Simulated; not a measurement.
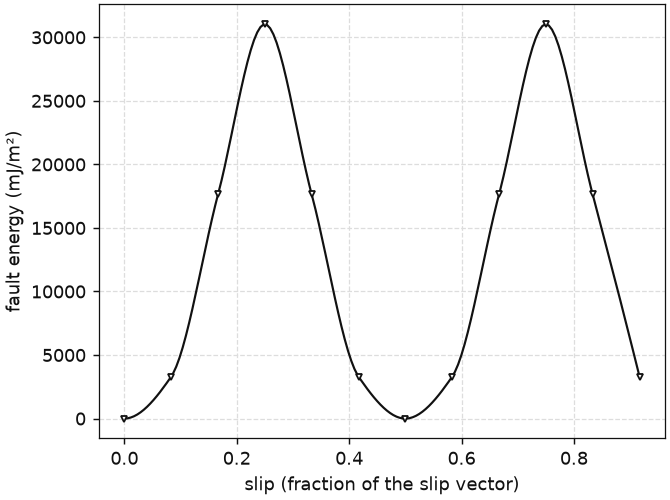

Plotted: fault energy against slip.

How it was computed, with an electronic-structure code: rigid slide of a crystal across a plane by tilting cell vector c, one fault a cell, unrelaxed, by plane-wave density functional theory with PAW datasets, free energies less that of the undisturbed cell; scalar-relativistic. Level: PBEsol, no spin polarisation.

For which of these solids was it computed?
A. Nb₂O₅, C2/m (No. 12), 13.9 Å³/atom
B. Ge, I4_1/amd (No. 141), 18.4 Å³/atom
C. AlGa₃N₄, P-43m (No. 215), 11.1 Å³/atom

C, AlGa₃N₄: fault energy from −4.0 mJ/m² to 31032.1 mJ/m². The others give: Ge, fault energy from 0.0 mJ/m² to 6263.4 mJ/m²; Nb₂O₅, fault energy from 0.0 mJ/m² to 3850.1 mJ/m².

For AlGa₃N₄, limits of the calculation: atoms far too close at some points of the scan; odd k mesh can miss points on the zone edge.

For Nb₂O₅, limits of the calculation: odd k mesh can miss points on the zone edge.

Cost: 22 of the runs behind this (PBEsol single point; inputs of 8 to 16 atoms) took 14 s to 3.7 min of wall time each (median 27 s), on 2 threads of Arm Neoverse V1 or Arm Neoverse V2. The hosts were shared with other jobs. The program was a development build.
